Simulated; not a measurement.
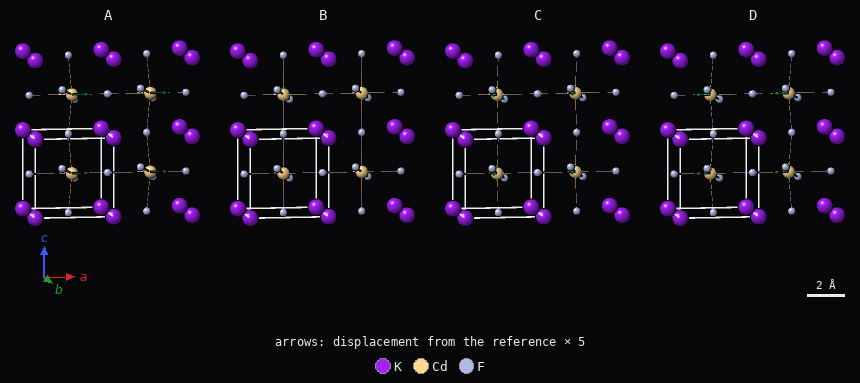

Energy scan for solid KCdF$_{3}$ (Pm-3m), in which the whole Cd sublattice is shifted rigidly, towards the nearest copy of atom 3 (F) at 2.191 Å, all else fixed. The picture is a ball-and-stick view of the cell of the calculation, repeated 2 × 1 × 2 with one cell outlined, seen along the b axis, with a slight tilt. Green arrows: displacements from the reference.

Computed with an electronic-structure code, DFT PBEsol, scalar-relativistic, plane waves, PAW. Set-up: plane-wave cutoff 420 eV; k-point mesh 6 × 6 × 6; occupations gaussian; smearing width 0.05 eV; no spin polarisation. Energies (free energies at the smearing named) are counted from the cell as listed in its source, which wasn't relaxed.

Order these geometries by energy, lowest first.

Answer. Lowest first: B (the displacement 0.00 Å, 0.0 meV/cell), C (the displacement 0.075 Å, 27.6 meV/cell), D (the displacement 0.175 Å, 160.9 meV/cell), A (the displacement −0.20 Å, 215.6 meV/cell). Over the whole scan: of the computed points the lowest is at the displacement 0.00 Å, 0.0 meV/cell. At the ends of the scan the energy is 215.6 meV/cell (−0.20 Å) and 215.6 meV/cell (0.20 Å). The curvature at zero is about 9.7 eV/Å² per cell. The well is symmetric. At the highest point the shortest interatomic distance is 1.99 Å, against 2.19 Å in the reference. The distortion takes the space group from Pm-3m to P4mm.

Cost: 9 of the runs behind this (PBEsol single point; inputs of 5 atoms) took 2.8 to 7.8 s of wall time each (median 6.6 s), on one thread (processor not recorded). The program was a development build.
